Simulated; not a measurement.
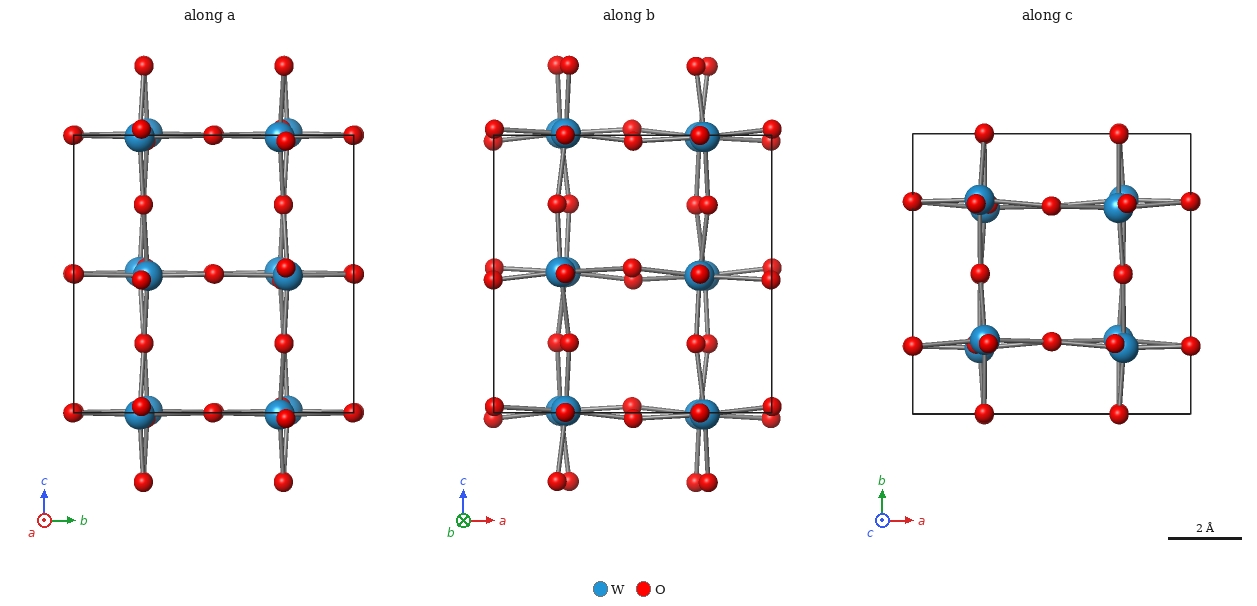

This ball-and-stick model is shown along the a axis, along the b axis and along the c axis. The box is the conventional unit cell; atoms on or close to its faces, edges and corners are drawn wherever they repeat. Some neighbours outside the box are added.

Cell: a = 7.69 Å, b = 7.76 Å, c = 7.69 Å, α = 90.00°, β = 90.00°, γ = 90.00°.

The composition is WO3.

> What are the neighbours of W?

Each W has six O in a distorted octahedral arrangement at about 1.9 to 2.0 Å.

> What lies around O?

Each O has two W at about 1.9 to 2.0 Å.

> Describe the bonded network.

The bonds build a three-dimensional framework.

Its origin is a structure listed in the Materials Project. Earlier steps of the study may have refined or changed the cell and positions. It went into a calculation with the program.

At this level of theory the cell isn't at rest (stretched, at -6 GPa and force components up to 0.8 eV/Å), so its distances can differ from those at equilibrium, the more so the softer the solid.

Cost: the PBE single point behind this (32 atoms in its input) took 1.8 min of wall time on one thread of Intel Xeon Platinum 8375C (Ice Lake), with a peak memory of 1.6 GiB. The host was shared with other jobs. The program was a development build.
